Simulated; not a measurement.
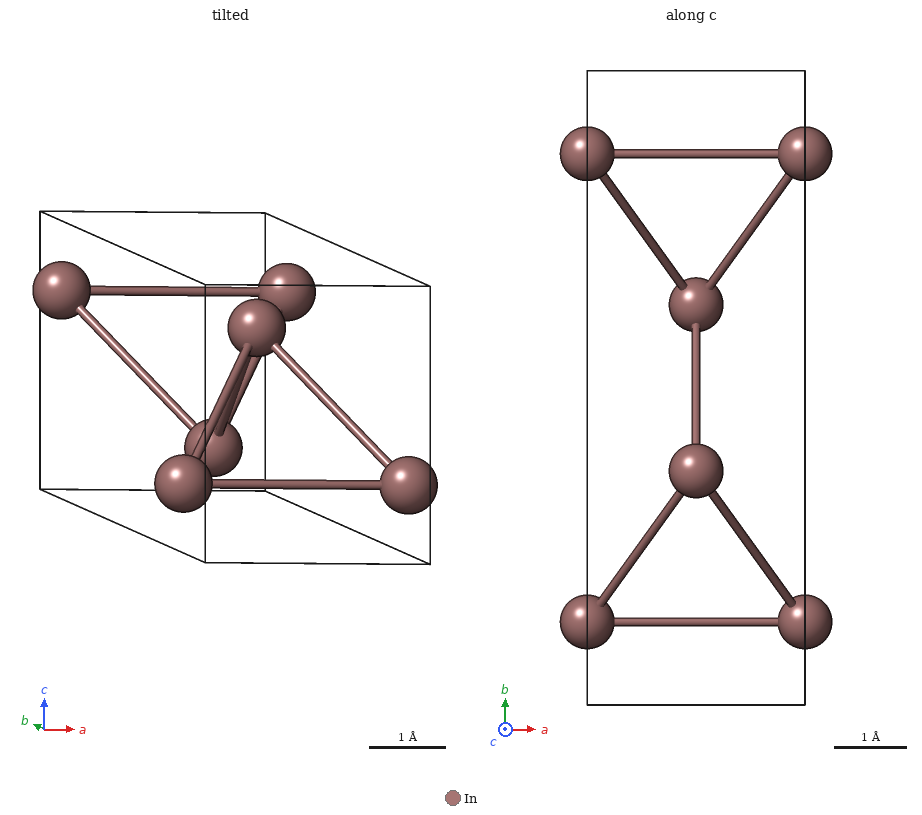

Ball-and-stick representation of a periodic structure, projected slightly off an axis and along the c axis. The conventional unit cell is drawn as a box.

Bonds shown: In–In up to 3.34 Å (cut-off distances).

Question: How many atoms count towards one cell?

Answer: 4 (indium), counting shared atoms by their share.

Question: Identify the Bravais lattice.

Answer: Base-centred monoclinic.

Question: Identify the space group.

Answer: C2/c (No. 15), with In on 4e.

Question: Does the bonding give isolated units, chains, sheets or a framework?

Answer: The bonds build a three-dimensional framework.

Source of the structure: a measured structure from the Crystallography Open Database, with elements exchanged, so it need not be a known form of the compound. The cell was then strained or its atoms displaced on purpose. A calculation with the program used it as input.

At this level of theory the cell isn't at rest (compressed, at 5 GPa), so its distances can differ from those at equilibrium, the more so the softer the solid.

Cost: the PBE single point behind this (2 atoms in its input) needed 70 s of wall time on one thread (processor not recorded). Launch command: `dft run input.yaml --threads 1 --pin off --max-ram 1331MiB --backend cpu --events-out ev --progress --plain --runs-dir out`. The program was a development build.
